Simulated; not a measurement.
## Energy of TiAl3 along a shift of atoms along one path

System: TiAl3 (R3m, 4 atoms in the cell).
Method: DFT PBEsol, scalar-relativistic, plane waves, PAW, no spin polarisation.

The 8 runs differ only in the geometry, by a shift of atoms along one path in a fixed cell. The shift s is measured from run 5: Ti1 moves along the Cartesian direction (0.58, 0.58, 0.58). The structure derives from a Materials Project entry.

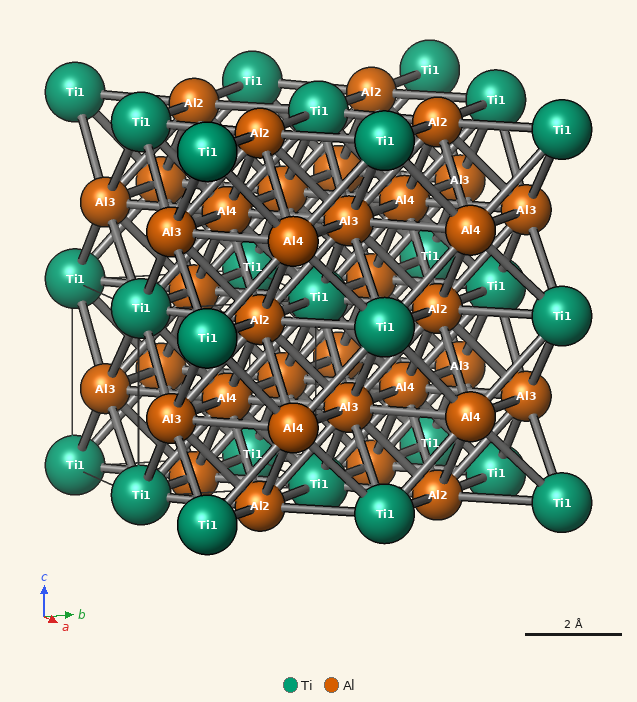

Figure 1. The structure of run 5 (ball-and-stick view of the cell of the calculation, repeated 2 × 2 × 2, seen slightly off an axis; atoms are numbered from 1 in the order of the input). An atom can appear more than once, as a periodic image.

## Input of run 5
```yaml
crystal:
  lattice:
    - [3.9483448106, 0.0, 0.0]
    - [0.0, 3.9483448106, 0.0]
    - [0.0, 0.0, 3.9483448106]
  atoms:
    - { symbol: Ti, position: [0.0109669424, 0.0109669424, 0.0109669424] }
    - { symbol: Al, position: [0.5, 0.5, 0.0] }
    - { symbol: Al, position: [0.5, 0.0, 0.5] }
    - { symbol: Al, position: [0.0, 0.5, 0.5] }
basis:
  ecutwfc: 420
kpoints:
  mp_grid: { grid: [12, 12, 12] }
hamiltonian:
  xc: pbesol
scf:
  occupations: { method: gaussian, width: 0.15 }
output:
  forces: true
  stress: true
  eigenvalues: true
```

Command:
```bash
dft run input.yaml --threads 1 --pin off --max-ram 2560MiB --backend cpu --events-out ev --progress --plain --runs-dir out
```

Run 7 differs from it as follows:
```diff
-    - { symbol: Ti, position: [0.0109669424, 0.0109669424, 0.0109669424] }
+    - { symbol: Ti, position: [0.0219338848, 0.0219338848, 0.0219338848] }
```

## Results, with one run withheld

```tsv
run	shift s of Ti1 (Å)	free energy per atom, from the lowest run given (meV)	pressure (GPa)	force along the path (eV/Å)
1	−0.2750	46.39	1.37	1.920
2	−0.1750	10.89	0.37	0.933
3	−0.0500	0.00	0.06	−0.231
4	−0.0250	2.17	0.12	−0.463
5	0.0000	5.80	0.22	−0.697
6	0.0500	17.47	0.56	−1.173
7	0.0750	?	?	?
8	0.1000	35.19	1.06	−1.666
```

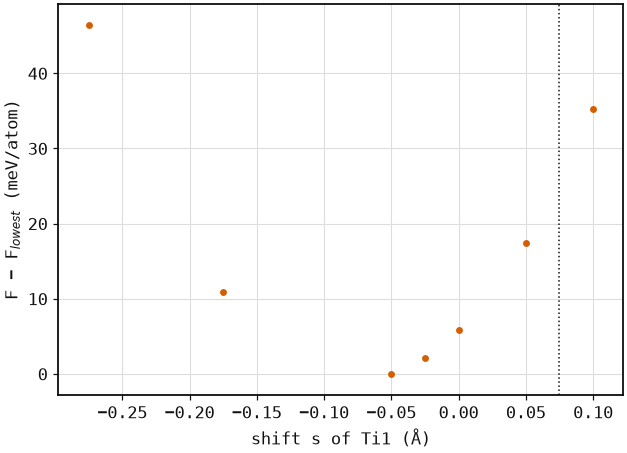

Figure 2. Free energy per atom of the runs given; the dotted line marks run 7.

Fit the runs given and predict run 7.

A cubic polynomial in the coordinate, fitted to the 7 runs given, misses them by at most 0.09 meV per atom. With x = s + 0.0536, it reads F = −0.26991 + 50.711 x + 1174.9 x² − 26.112 x³ (meV per atom). At run 7 it gives 25.63 meV per atom, and the run itself gives 25.56. The slope of the fit gives a force −dF/ds of −1.406 eV/Å along the path (summed over the atoms that move), and the printed forces give −1.417 eV/Å. The fit has its minimum at s = −0.0752 Å.

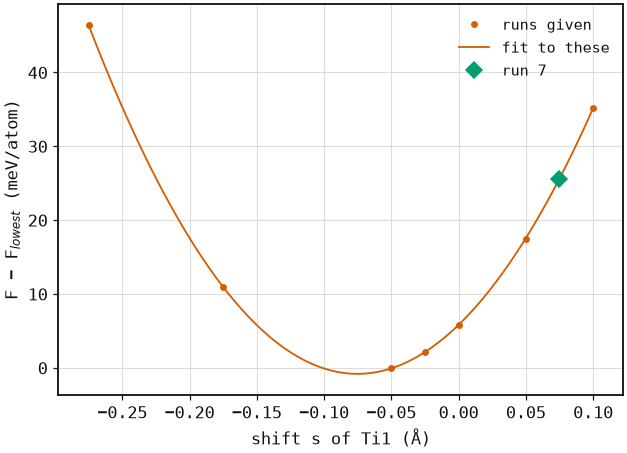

Figure 3. The fit and the withheld run.

## Output, shortened to warnings, some set-up lines, iterations and results (run 7)
```
Basis set: ecut = 420 eV, 1213 PW (Γ), exchange–correlation on 54×54×54 points (8 copies of the dense FFT grid, shifted against one another)
Symmetry: 6 space group operations
k-points: 189 of 1728 (time reversal used)
Initial density: superposition of atomic densities (neutral atoms: chi_scale 0, normalization atom), corrected by the library's trained network
[...]
SCF iter   1: F=—  HF=-4048.958872 eV  |F-HF|=—  |Δ(HF+E_count)|=         —  Δρ=3.10e-3  dr2=6.46e-3  ethr=1.77e-3  ⟨swp⟩=5.3  Hψ=16170  notcnv=0
SCF iter   2: F=—  HF=-4048.957328 eV  |F-HF|=—  |Δ(HF+E_count)|=   1.54e-3  Δρ=1.70e-3  dr2=2.44e-3  ethr=3.07e-5  ⟨swp⟩=1.0  Hψ=4347  notcnv=0
SCF iter   3: F=—  HF=-4048.956687 eV  |F-HF|=—  |Δ(HF+E_count)|=   6.40e-4  Δρ=2.14e-4  dr2=4.99e-5  ethr=1.16e-5  ⟨swp⟩=2.6  Hψ=5021  notcnv=0
SCF iter   4: F=—  HF=-4048.956780 eV  |F-HF|=—  |Δ(HF+E_count)|=   9.27e-5  Δρ=4.04e-5  dr2=8.34e-7  ethr=2.38e-7  ⟨swp⟩=2.2  Hψ=3926  notcnv=0
SCF iter   5: F=-4048.956780 eV  HF=-4048.956780 eV  |F-HF|=2.78e-8  |Δ(HF+E_count)|=   9.92e-8  Δρ=8.33e-6  dr2=5.01e-8  ethr=3.97e-9  ⟨swp⟩=2.4  Hψ=3827  notcnv=0
SCF iter   6: F=-4048.956780 eV  HF=-4048.956780 eV  |F-HF|=1.17e-9  |Δ(HF+E_count)|=   1.27e-8  Δρ=1.99e-6  dr2=1.82e-9  ethr=2.38e-10  ⟨swp⟩=2.0  Hψ=9113  notcnv=0
SCF 1 converged in 6 iterations: F = -4048.956780 eV  dr2 = 1.82e-9
SCF converged after 6 iterations
Free energy (F): -4048.956780 eV
Harris-Foulkes:  -4048.956780 eV  (|F-HF|=1.17e-9)
Internal energy: -4048.928425 eV  (E = F + TS)
E sigma→0 (E₀):  -4048.942602 eV
Entropy (-TS):   -0.028355 eV (-7.089 meV/atom)
Fermi energy:    10.458136 eV
--- Per-component energies (eV) ---
  E_band       = -145.175231
  E_kinetic    = 346.481799
  E_local      = -1185.697398  (includes V_loc(G=0)·N_el)
  E_nonlocal   = 42.318165
  E_hartree    = 523.440976
  E_xc         = -217.059372
  E_vxc        = -211.777488  (∫ρ·V_xc dr)
  E_paw        = -2388.276025  (= ΣΔE_a)
  E_vpaw       = -183.382822  (= ΣTr[D̂ρ^β])
  E_aug_tail   = 0.000101  (compensation charges beyond the density's cutoff)
  E_ewald      = -1170.333472
  E_core_change = 0.196801  (= ΣΔE_core)
  E_smearing   = -0.028355  (= −TS)
  E_closure    = 0.000000  (closes the sum)
  Σ components = -4048.956780   (vs F -4048.956780, Δ=0.00e0)
--- Forces (eV/Å), atoms counted from 1 ---
  atom   1  Ti    -0.81793978    -0.81793978    -0.81793978
  atom   2  Al     0.36647887     0.36647887     0.08497711
  atom   3  Al     0.36647887     0.08497711     0.36647887
  atom   4  Al     0.08497711     0.36647887     0.36647887
  max |Σ_I F_I| component: 4.92e-6 eV/Å
--- Stress (GPa, compression-positive) ---
        0.788145       0.362715       0.362715
        0.362715       0.788145       0.362715
        0.362715       0.362715       0.788145
  P = ⅓ Tr σ = 0.7881 GPa (7.881 kbar)
```

Run times: 7 timed runs behind this (PBEsol single point; inputs of 4 atoms) took 7.3 to 7.5 s of wall time each (median 7.4 s), on one thread of Intel Xeon 6975P-C (Granite Rapids). The hosts were shared with other jobs. The program was a development build.
